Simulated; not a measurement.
A structure file:

```
In Se
1.0
     3.98289    0.00000    0.00000
    -1.99144    3.44928    0.00000
     0.00000    0.00000   25.66750
In Se
6 6
Cartesian
  1.9914 1.1498 8.5090
  1.9914 1.1498 5.7229
  0.0000 2.2995 17.0648
  0.0000 2.2995 14.2788
  0.0000 0.0000 25.6207
  0.0000 0.0000 22.8346
  0.0000 2.2995 1.2405
  0.0000 0.0000 4.4362
  0.0000 0.0000 9.7963
  1.9914 1.1498 12.9920
  1.9914 1.1498 18.3521
  0.0000 2.2995 21.5478
```

**Say what kind of structure these coordinates give.**

The solid is InSe. The symmetry is that of R3m (No. 160), on a rhombohedral (trigonal R) lattice. Cell content 6 In, 6 Se; Z = 6. Each In atom has three Se and one In in a distorted tetrahedral arrangement (2.64 Å to Se, 2.79 Å to In) around it. Each Se has three In in a trigonal pyramidal arrangement at 2.64 Å. The contacts within bonding distance build InSe layers parallel to (001).

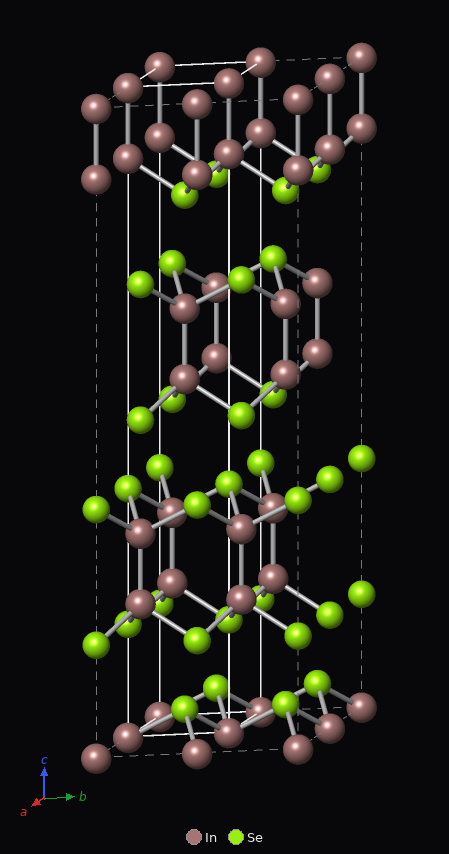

An orthographic ball-and-stick view of the structure, slightly off an axis. The conventional unit cell (solid box) is repeated to 2×2×1 cells.

The initial geometry was an entry, possibly a prediction, of the Crystallography Open Database. Later steps of the study changed the cell or its atoms. It went into a calculation with the program.

Time and hardware: the run behind this (12 atoms in its input, 2 SCF iterations) took 3.5 min (wall time) on one thread of AMD EPYC 9R45 (Zen 5), with a peak memory of 1.6 GiB. Command: `dft run input.yaml --threads 1 --pin off --max-ram 2560MiB --backend cpu --events-out ev --progress --plain --runs-dir out`. The host was shared, so the time is rough. The program was a development build.
